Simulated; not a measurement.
Run report: Al63As, geometry relaxation (part 3 of 3)

Continued. System: Al63As (defect cell, 64 atoms in the cell). Method: DFT PBE, scalar-relativistic, plane waves, PAW, spin-polarised; cutoff 420 eV, 2×2×2 k-mesh, Gaussian smearing of 0.05 eV, collinear spins. The structure derives from a Materials Project entry.

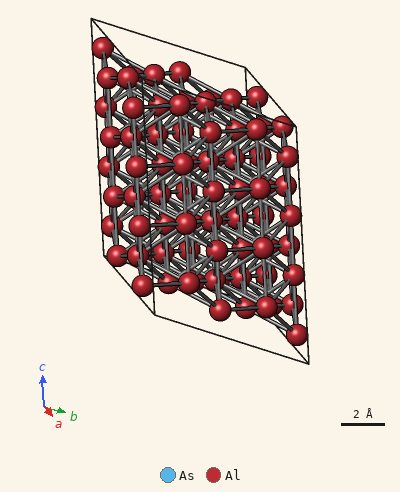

Figure 1. The geometry at step 2 of the log (ball-and-stick view of the cell of the calculation, seen slightly off an axis).

### Trajectory as extended XYZ (Å, eV, eV/Å), 3 frames, from step=1 to step=3
```
64
Lattice="-2.8125 -4.8713 9.7337 -2.8125 -4.8713 -9.7337 11.2498 0.0000 0.0000" Properties=species:S:1:pos:R:3:forces:R:3 step=1 energy=-38715.32426
As    2.8287   -1.6646   -1.2133   -0.1012   0.0981   0.0129
Al    7.0311   -4.0594   -6.0836   -0.0157   0.0060  -0.0126
Al    7.0311   -4.0594   -1.2167   -0.0409  -0.0032   0.0043
Al    7.0311   -4.0594    3.6501   -0.0239   0.0100   0.0129
Al    2.8125   -6.4951    3.6501    0.0243   0.0318   0.0176
Al    5.6235   -1.6177   -1.1885    0.1884  -0.0380  -0.0846
Al    1.4062   -4.0594    3.6501   -0.0135  -0.0390   0.0619
Al    0.0000   -6.4951   -6.0836   -0.0101   0.0245  -0.0351
Al    0.0000   -6.4951   -1.2167   -0.0198   0.0104   0.0022
Al    0.0000   -6.4951    3.6501    0.0133   0.0344  -0.0615
Al   -4.1992   -8.9081   -1.1986   -0.1057  -0.0487  -0.1217
Al   -1.4062   -4.0594   -6.0836    0.0302   0.0152  -0.0289
Al   -1.4062   -4.0594   -1.2167   -0.0864  -0.0072  -0.0007
Al   -1.4062   -4.0594    3.6501    0.0270   0.0485  -0.0308
Al    5.6249   -6.4951   -1.2167   -0.0372   0.0298   0.0038
Al    5.6249   -6.4951    3.6501   -0.0099   0.0116  -0.0019
Al    8.4374   -1.6238   -1.2167   -0.0099   0.0220   0.0066
Al    4.1794   -4.0485   -1.2605    0.1769  -0.2062   0.1362
Al    4.2187   -4.0594    3.6501    0.0051  -0.0472   0.0357
Al    4.2187   -8.9307   -1.2167    0.0136  -0.0181  -0.0033
Al    2.8125   -6.4951   -6.0836    0.0256   0.0222   0.0205
Al    2.8125   -6.4951   -1.2167    0.0534   0.0064   0.0026
Al   -1.3742   -8.9492   -1.2064   -0.0882   0.1178  -0.0180
Al    1.4062   -4.0594   -6.0836    0.0120  -0.0337  -0.0245
Al    1.3806   -4.0557   -1.2126    0.0725  -0.1650  -0.0301
Al   -2.8124   -6.4951   -6.0836   -0.0091  -0.0209  -0.0313
Al   -2.8124   -6.4951   -1.2167   -0.0080  -0.0060  -0.0056
Al   -2.8124   -6.4951    3.6501   -0.0468  -0.0465  -0.0543
Al   -0.0042   -1.6665   -1.2346   -0.0759   0.2528   0.0205
Al    5.6249   -6.4951   -6.0836   -0.0030   0.0067  -0.0012
Al    1.4062   -8.9307   -1.2167    0.1033  -0.0528  -0.0025
Al    4.2187   -4.0594   -6.0836    0.0056  -0.0474  -0.0148
Al    1.3709   -0.7651    1.1881    0.1431  -0.2185   0.1687
Al    5.6249   -3.2475   -3.6501    0.0458   0.0324  -0.0107
Al    5.6249   -3.2475    1.2167   -0.0234  -0.1052  -0.0129
Al    5.6249   -3.2475    6.0836    0.0417  -0.0184   0.0015
Al    1.3673   -5.7044    6.0913    0.1628   0.2778  -0.1126
Al    4.2296   -0.8714    1.2277   -0.1438   0.2907   0.1197
Al    0.0000   -3.2475    6.0836   -0.0096  -0.1019   0.0223
Al   -1.4062   -5.6832   -3.6501   -0.0052  -0.0066   0.0186
Al   -1.4062   -5.6832    1.2167    0.0058  -0.0021   0.0028
Al   -1.4710   -5.6752    6.0257    0.2070   0.0534   0.0772
Al    5.6249   -8.1189    1.2167   -0.0765   0.1175   0.0187
Al    8.4374   -3.2475   -3.6501    0.0028   0.0127   0.0072
Al    8.4374   -3.2475    1.2167    0.0026   0.0213  -0.0069
Al    8.4374   -3.2475    6.0836   -0.0380   0.0749   0.0137
Al    4.2187   -5.6832    1.2167    0.0355   0.0247  -0.0307
Al    4.2187   -5.6832    6.0836   -0.0383  -0.0354   0.0001
Al    7.0311   -0.8119    1.2167    0.0750  -0.0166   0.0262
Al    2.7802   -3.2649    1.2682    0.0461   0.0514  -0.0144
Al    2.8125   -3.2475    6.0836   -0.0511  -0.0413  -0.0313
Al    2.8125   -8.1189    1.2167    0.0309  -0.0195  -0.0054
Al    1.4062   -5.6832   -3.6501    0.0179   0.1064  -0.0200
Al    1.4062   -5.6832    1.2167   -0.0334  -0.0199   0.0138
Al   -2.8125   -8.1189    1.2167    0.0758  -0.0918   0.0248
Al    0.0000   -3.2475   -3.6501    0.0685  -0.0261  -0.0383
Al    0.0000   -3.2475    1.2167   -0.0040   0.0633   0.0276
Al    7.0311   -5.6832   -3.6501   -0.0105  -0.0089   0.0116
Al    7.0311   -5.6832    1.2167   -0.0226  -0.0070  -0.0105
Al    7.0311   -5.6832    6.0836   -0.1386   0.0041  -0.0031
Al    9.8436   -0.8119    1.2167   -0.0772  -0.0158  -0.0003
Al    4.2187   -5.6832   -3.6501    0.0120   0.0111  -0.0232
Al    0.0000   -8.1189    1.2167   -0.0616  -0.0371   0.0440
Al    2.8457   -3.1874   -3.6927   -0.2853  -0.3380  -0.0524
64
Lattice="-2.8125 -4.8713 9.7337 -2.8125 -4.8713 -9.7337 11.2498 0.0000 0.0000" Properties=species:S:1:pos:R:3:forces:R:3 step=2 energy=-38715.41308
As    2.8265   -1.6583   -1.2151    0.0002   0.0066  -0.0023
Al    7.0293   -4.0590   -6.0854    0.0015   0.0043   0.0050
Al    7.0282   -4.0623   -1.2153    0.0021   0.0091  -0.0049
Al    7.0265   -4.0576    3.6516    0.0047  -0.0005  -0.0051
Al    2.8183   -6.4921    3.6476    0.0000  -0.0344  -0.0146
Al    5.6533   -1.6161   -1.2049   -0.0346  -0.0199  -0.0202
Al    1.4058   -4.0641    3.6589   -0.0034   0.0128  -0.0060
Al   -0.0008   -6.4934   -6.0829    0.0076  -0.0227   0.0324
Al   -0.0031   -6.4946   -1.2178    0.0051  -0.0099  -0.0011
Al    0.0018   -6.4937    3.6332   -0.0008  -0.0148   0.0096
Al   -4.2283   -8.9208   -1.2189   -0.0066  -0.0029   0.0074
Al   -1.4023   -4.0579   -6.0875   -0.0266   0.0096   0.0201
Al   -1.4172   -4.0526   -1.2172    0.0262   0.0156   0.0031
Al   -1.4039   -4.0525    3.6413   -0.0230  -0.0093   0.0043
Al    5.6206   -6.4982   -1.2153    0.0183  -0.0142  -0.0044
Al    5.6228   -6.4941    3.6486    0.0029  -0.0037  -0.0010
Al    8.4386   -1.6192   -1.2150    0.0118  -0.0150  -0.0029
Al    4.2194   -4.0836   -1.2241    0.0171   0.0218   0.0087
Al    4.2196   -4.0668    3.6622    0.0222   0.0153  -0.0094
Al    4.2163   -8.9298   -1.2169    0.0139   0.0000   0.0058
Al    2.8158   -6.4927   -6.0770    0.0110  -0.0361  -0.0059
Al    2.8246   -6.5006   -1.2162   -0.0216  -0.0025  -0.0078
Al   -1.3904   -8.9273   -1.2177   -0.0176  -0.0076   0.0054
Al    1.4077   -4.0648   -6.0917    0.0013   0.0225   0.0124
Al    1.3955   -4.0775   -1.2164    0.0081   0.0082  -0.0023
Al   -2.8151   -6.4995   -6.0830   -0.0061   0.0132   0.0199
Al   -2.8235   -6.4994   -1.2186   -0.0042  -0.0149   0.0138
Al   -2.8177   -6.5007    3.6377   -0.0053   0.0144   0.0068
Al   -0.0158   -1.6237   -1.2261   -0.0059   0.0060   0.0136
Al    5.6250   -6.4950   -6.0825   -0.0067   0.0011   0.0059
Al    1.4229   -8.9370   -1.2181   -0.0154   0.0171   0.0022
Al    4.2209   -4.0679   -6.0900    0.0272   0.0207  -0.0066
Al    1.3916   -0.8034    1.2391    0.0114  -0.0155   0.0100
Al    5.6218   -3.2429   -3.6548   -0.0273   0.0070   0.0040
Al    5.6149   -3.2481    1.2189   -0.0058   0.0277   0.0177
Al    5.6278   -3.2479    6.0840   -0.0266   0.0124   0.0044
Al    1.3923   -5.6784    6.0548    0.0176  -0.0014  -0.0107
Al    4.2126   -0.8103    1.2558    0.0189  -0.0107  -0.0118
Al   -0.0057   -3.2622    6.0864   -0.0082   0.0116   0.0021
Al   -1.4103   -5.6850   -3.6453   -0.0015   0.0069  -0.0162
Al   -1.4095   -5.6835    1.2125   -0.0158   0.0075  -0.0082
Al   -1.4333   -5.6675    6.0359    0.0481  -0.0434   0.0091
Al    5.6162   -8.1107    1.2226    0.0051   0.0019  -0.0064
Al    8.4373   -3.2462   -3.6497    0.0040  -0.0065  -0.0086
Al    8.4338   -3.2454    1.2151   -0.0038  -0.0181   0.0012
Al    8.4292   -3.2367    6.0831   -0.0084   0.0073  -0.0166
Al    4.2227   -5.6779    1.2144   -0.0116  -0.0176   0.0194
Al    4.2139   -5.6890    6.0802    0.0150   0.0035   0.0124
Al    7.0390   -0.8149    1.2252   -0.0248  -0.0086   0.0000
Al    2.7957   -3.2523    1.2709    0.0180   0.0043  -0.0222
Al    2.8065   -3.2489    6.0752    0.0196   0.0178   0.0077
Al    2.8157   -8.1202    1.2162   -0.0168   0.0141   0.0042
Al    1.4050   -5.6721   -3.6573   -0.0055  -0.0432   0.0032
Al    1.4025   -5.6832    1.2194    0.0060  -0.0021   0.0035
Al   -2.8109   -8.1366    1.2177   -0.0391   0.0188  -0.0348
Al    0.0080   -3.2429   -3.6568   -0.0166   0.0310   0.0047
Al    0.0016   -3.2376    1.2209    0.0032  -0.0024  -0.0271
Al    7.0288   -5.6846   -3.6471    0.0084   0.0048  -0.0107
Al    7.0266   -5.6862    1.2127    0.0212   0.0040   0.0050
Al    7.0165   -5.6803    6.0794   -0.0105  -0.0132  -0.0168
Al    9.8342   -0.8130    1.2226   -0.0030   0.0074  -0.0069
Al    4.2220   -5.6821   -3.6544    0.0039   0.0077   0.0008
Al   -0.0078   -8.1221    1.2236    0.0367   0.0022  -0.0106
Al    2.8071   -3.2412   -3.7050   -0.0152  -0.0050   0.0164
64
Lattice="-2.8125 -4.8713 9.7337 -2.8125 -4.8713 -9.7337 11.2498 0.0000 0.0000" Properties=species:S:1:pos:R:3:forces:R:3 step=3 energy=-38715.41308
As    2.8265   -1.6583   -1.2151    0.0002   0.0065  -0.0023
Al    7.0293   -4.0590   -6.0854    0.0015   0.0043   0.0050
Al    7.0282   -4.0623   -1.2153    0.0021   0.0091  -0.0049
Al    7.0265   -4.0576    3.6516    0.0047  -0.0005  -0.0051
Al    2.8183   -6.4921    3.6476   -0.0001  -0.0344  -0.0146
Al    5.6533   -1.6161   -1.2049   -0.0346  -0.0199  -0.0202
Al    1.4058   -4.0641    3.6589   -0.0034   0.0128  -0.0059
Al   -0.0008   -6.4934   -6.0829    0.0076  -0.0227   0.0323
Al   -0.0031   -6.4946   -1.2178    0.0051  -0.0099  -0.0011
Al    0.0018   -6.4937    3.6332   -0.0008  -0.0148   0.0096
Al   -4.2283   -8.9208   -1.2189   -0.0066  -0.0029   0.0073
Al   -1.4023   -4.0579   -6.0875   -0.0266   0.0096   0.0201
Al   -1.4172   -4.0526   -1.2172    0.0262   0.0156   0.0031
Al   -1.4039   -4.0525    3.6413   -0.0230  -0.0092   0.0043
Al    5.6206   -6.4982   -1.2153    0.0183  -0.0141  -0.0044
Al    5.6228   -6.4941    3.6486    0.0029  -0.0037  -0.0010
Al    8.4386   -1.6192   -1.2150    0.0118  -0.0149  -0.0029
Al    4.2194   -4.0836   -1.2241    0.0171   0.0217   0.0087
Al    4.2196   -4.0668    3.6622    0.0222   0.0153  -0.0094
Al    4.2163   -8.9298   -1.2169    0.0139   0.0000   0.0058
Al    2.8158   -6.4927   -6.0770    0.0110  -0.0361  -0.0059
Al    2.8246   -6.5006   -1.2162   -0.0216  -0.0025  -0.0078
Al   -1.3904   -8.9273   -1.2177   -0.0177  -0.0076   0.0054
Al    1.4077   -4.0648   -6.0917    0.0013   0.0225   0.0124
Al    1.3955   -4.0775   -1.2164    0.0081   0.0082  -0.0023
Al   -2.8151   -6.4995   -6.0830   -0.0061   0.0132   0.0199
Al   -2.8235   -6.4994   -1.2186   -0.0042  -0.0149   0.0138
Al   -2.8177   -6.5007    3.6377   -0.0053   0.0144   0.0068
Al   -0.0158   -1.6237   -1.2261   -0.0059   0.0061   0.0136
Al    5.6250   -6.4950   -6.0825   -0.0067   0.0011   0.0059
Al    1.4229   -8.9370   -1.2181   -0.0154   0.0171   0.0022
Al    4.2209   -4.0679   -6.0900    0.0273   0.0207  -0.0066
Al    1.3916   -0.8034    1.2391    0.0114  -0.0156   0.0101
Al    5.6218   -3.2429   -3.6548   -0.0273   0.0070   0.0040
Al    5.6149   -3.2481    1.2189   -0.0058   0.0276   0.0177
Al    5.6278   -3.2479    6.0840   -0.0266   0.0124   0.0044
Al    1.3923   -5.6784    6.0548    0.0176  -0.0013  -0.0108
Al    4.2126   -0.8103    1.2558    0.0188  -0.0107  -0.0118
Al   -0.0057   -3.2622    6.0864   -0.0082   0.0116   0.0021
Al   -1.4103   -5.6850   -3.6453   -0.0015   0.0069  -0.0162
Al   -1.4095   -5.6835    1.2125   -0.0158   0.0075  -0.0082
Al   -1.4333   -5.6675    6.0359    0.0481  -0.0434   0.0092
Al    5.6162   -8.1107    1.2226    0.0050   0.0020  -0.0064
Al    8.4373   -3.2462   -3.6497    0.0039  -0.0065  -0.0086
Al    8.4338   -3.2454    1.2151   -0.0038  -0.0181   0.0012
Al    8.4292   -3.2367    6.0831   -0.0084   0.0073  -0.0166
Al    4.2227   -5.6779    1.2144   -0.0116  -0.0176   0.0194
Al    4.2139   -5.6890    6.0802    0.0150   0.0035   0.0124
Al    7.0390   -0.8149    1.2252   -0.0248  -0.0086   0.0000
Al    2.7957   -3.2523    1.2709    0.0180   0.0043  -0.0222
Al    2.8065   -3.2489    6.0752    0.0196   0.0177   0.0076
Al    2.8157   -8.1202    1.2162   -0.0168   0.0141   0.0042
Al    1.4050   -5.6721   -3.6573   -0.0055  -0.0432   0.0032
Al    1.4025   -5.6832    1.2194    0.0060  -0.0021   0.0035
Al   -2.8109   -8.1366    1.2177   -0.0391   0.0188  -0.0348
Al    0.0080   -3.2429   -3.6568   -0.0165   0.0310   0.0047
Al    0.0016   -3.2376    1.2209    0.0032  -0.0024  -0.0271
Al    7.0288   -5.6846   -3.6471    0.0084   0.0048  -0.0107
Al    7.0266   -5.6862    1.2127    0.0212   0.0040   0.0050
Al    7.0165   -5.6803    6.0794   -0.0105  -0.0132  -0.0168
Al    9.8342   -0.8130    1.2226   -0.0030   0.0074  -0.0069
Al    4.2220   -5.6821   -3.6544    0.0039   0.0076   0.0008
Al   -0.0078   -8.1221    1.2236    0.0367   0.0022  -0.0106
Al    2.8071   -3.2412   -3.7050   -0.0153  -0.0051   0.0164
```

The run was set up as follows.

### Input
```yaml
crystal:
  lattice:
    - [-2.812455, -4.871316, 9.7337]
    - [-2.812455, -4.871316, -9.7337]
    - [11.249821, 0.0, 0.0]
  atoms:
    - { symbol: As, position: [0.1085301468, 0.2331835573, 0.3368683985], spin: 0.5 }
    - { symbol: Al, position: [0.104167, 0.729167, 0.833334] }
    - { symbol: Al, position: [0.354167, 0.479167, 0.833334] }
    - { symbol: Al, position: [0.604167, 0.229167, 0.833334] }
    - { symbol: Al, position: [0.854167, 0.479167, 0.583334] }
    - { symbol: Al, position: [0.104991326, 0.2270930871, 0.5828922645], spin: 0.5 }
    - { symbol: Al, position: [0.604167, 0.229167, 0.333334] }
    - { symbol: Al, position: [0.354167, 0.979167, 0.333334] }
    - { symbol: Al, position: [0.604167, 0.729167, 0.333334] }
    - { symbol: Al, position: [0.854167, 0.479167, 0.333334] }
    - { symbol: Al, position: [0.8527656265, 0.9759092901, 0.0839004593], spin: 0.5 }
    - { symbol: Al, position: [0.104167, 0.729167, 0.083334] }
    - { symbol: Al, position: [0.354167, 0.479167, 0.083334] }
    - { symbol: Al, position: [0.604167, 0.229167, 0.083334] }
    - { symbol: Al, position: [0.604167, 0.729167, 0.833334] }
    - { symbol: Al, position: [0.854167, 0.479167, 0.833334] }
    - { symbol: Al, position: [0.104167, 0.229167, 0.833334] }
    - { symbol: Al, position: [0.3507961561, 0.4802980294, 0.5792824839], spin: 0.5 }
    - { symbol: Al, position: [0.604167, 0.229167, 0.583334] }
    - { symbol: Al, position: [0.854167, 0.979167, 0.833334] }
    - { symbol: Al, position: [0.354167, 0.979167, 0.583334] }
    - { symbol: Al, position: [0.604167, 0.729167, 0.583334] }
    - { symbol: Al, position: [0.8565936151, 0.9805342189, 0.337129402], spin: 0.5 }
    - { symbol: Al, position: [0.104167, 0.729167, 0.333334] }
    - { symbol: Al, position: [0.3539976708, 0.4785709285, 0.3308629857], spin: 0.5 }
    - { symbol: Al, position: [0.354167, 0.979167, 0.083334] }
    - { symbol: Al, position: [0.604167, 0.729167, 0.083334] }
    - { symbol: Al, position: [0.854167, 0.479167, 0.083334] }
    - { symbol: Al, position: [0.1076314057, 0.2344720304, 0.0851530768], spin: 0.5 }
    - { symbol: Al, position: [0.354167, 0.979167, 0.833334] }
    - { symbol: Al, position: [0.854167, 0.979167, 0.583334] }
    - { symbol: Al, position: [0.104167, 0.729167, 0.583334] }
    - { symbol: Al, position: [0.139561251, 0.0175004245, 0.1611282444] }
    - { symbol: Al, position: [0.145833, 0.520833, 0.666666] }
    - { symbol: Al, position: [0.395833, 0.270833, 0.666666] }
    - { symbol: Al, position: [0.645833, 0.020833, 0.666666] }
    - { symbol: Al, position: [0.8984040134, 0.2726090646, 0.4142953318] }
    - { symbol: Al, position: [0.1525094323, 0.0263829059, 0.4206941087] }
    - { symbol: Al, position: [0.645833, 0.020833, 0.166666] }
    - { symbol: Al, position: [0.395833, 0.770833, 0.166666] }
    - { symbol: Al, position: [0.645833, 0.520833, 0.166666] }
    - { symbol: Al, position: [0.8920377608, 0.2729858294, 0.160494056] }
    - { symbol: Al, position: [0.895833, 0.770833, 0.916666] }
    - { symbol: Al, position: [0.145833, 0.520833, 0.916666] }
    - { symbol: Al, position: [0.395833, 0.270833, 0.916666] }
    - { symbol: Al, position: [0.645833, 0.020833, 0.916666] }
    - { symbol: Al, position: [0.645833, 0.520833, 0.666666] }
    - { symbol: Al, position: [0.895833, 0.270833, 0.666666] }
    - { symbol: Al, position: [0.145833, 0.020833, 0.666666] }
    - { symbol: Al, position: [0.4002520152, 0.26996734, 0.4146867926] }
    - { symbol: Al, position: [0.645833, 0.020833, 0.416666] }
    - { symbol: Al, position: [0.895833, 0.770833, 0.666666] }
    - { symbol: Al, position: [0.395833, 0.770833, 0.416666] }
    - { symbol: Al, position: [0.645833, 0.520833, 0.416666] }
    - { symbol: Al, position: [0.895833, 0.770833, 0.166666] }
    - { symbol: Al, position: [0.145833, 0.520833, 0.166666] }
    - { symbol: Al, position: [0.395833, 0.270833, 0.166666] }
    - { symbol: Al, position: [0.395833, 0.770833, 0.916666] }
    - { symbol: Al, position: [0.645833, 0.520833, 0.916666] }
    - { symbol: Al, position: [0.895833, 0.270833, 0.916666] }
    - { symbol: Al, position: [0.145833, 0.020833, 0.916666] }
    - { symbol: Al, position: [0.395833, 0.770833, 0.666666] }
    - { symbol: Al, position: [0.895833, 0.770833, 0.416666] }
    - { symbol: Al, position: [0.1374711711, 0.5168408909, 0.4165340927] }
magnetization:
  spin_polarized: true
basis:
  ecutwfc: 420
  fft_grid_basis: typed
kpoints:
  mp_grid: { grid: [2, 2, 2] }
hamiltonian:
  xc: pbe
  pseudopotentials: { kind: paw }
scf:
  occupations: { method: gaussian, width: 0.05 }
output:
  forces: true
  stress: false
  eigenvalues: false
  bader: false
  write_density: false
  volumetric_format: npy
  populations: true
relax:
  adjacent_minimum: "off"
  max_steps: 30
  f_tol: 0.05
```

Command:
```bash
dft run input.yaml --threads 4 --pin off --max-ram 10240MiB --backend cpu --events-out ev --progress --plain --runs-dir out
```

### Results in brief

```csv
quantity,value
outcome,converged
electrons treated,204
free energy,−38715.4131 eV
Fermi energy,7.858 eV
net moment of the cell,0.00 μB
integrated absolute moment,0.00 μB
final volume,1066.84 Å³
largest force (length of the vector) at the end,0.065 eV/Å
hardware,"4 threads of Arm Neoverse V2, 24 GiB of memory available, shared host"
wall time,2.2 min (CPU time 8.7 min)
peak memory,5.4 GiB
```

### Remarks

Warnings of the run: starting moments were lost or changed.
